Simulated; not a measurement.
Start from this file.

```
Fe Ni
1.0
     2.51586    0.00000    0.00000
    -1.25793    2.17880    0.00000
     0.00000    0.00000   12.39494
Fe Ni
3 3
Cartesian
  0.0000 0.0000 0.0000
  1.2579 0.7263 4.1316
  0.0000 1.4525 8.2633
  1.2579 0.7263 10.3291
  0.0000 1.4525 2.0658
  1.2579 2.1788 6.1975
```

Q: Characterise the structure given above.

A: Its composition is FeNi. The atoms follow space group R-3m (No. 166); the Bravais lattice is rhombohedral (trigonal R). The cell holds 6 atoms (3 Fe, 3 Ni), Z = 3. Fe is linked to six Fe and six Ni in a cuboctahedral arrangement (2.52 Å to Fe, 2.53 Å to Ni). The coordination shell of Ni holds six Fe and six Ni in a cuboctahedral arrangement (2.53 Å to Fe, 2.52 Å to Ni). The bonds build a three-dimensional framework.

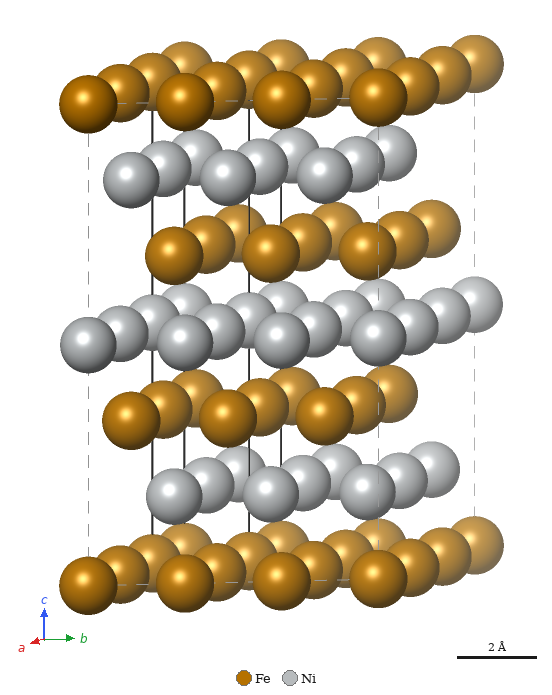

Spheres-only drawing of the structure, looking slightly off an axis. Shown are 3×3×1 repeats of the conventional unit cell, one of them outlined in solid lines. Colours: iron orange, nickel light grey.

Origin of the cell: a structure listed in the Materials Project. Earlier steps of the study may have refined or changed the cell and positions. The program was used for an electronic-structure calculation on it.

Timing: the run behind this (2 atoms in its input) needed 4.3 min of wall time on one thread of Arm Neoverse V2, with a peak memory of 1.6 GiB. Command: `dft run input.yaml --threads 1 --pin off --max-ram 3072MiB --backend cpu --events-out ev --progress --plain --runs-dir out`. The host was shared, and the program was a development build.
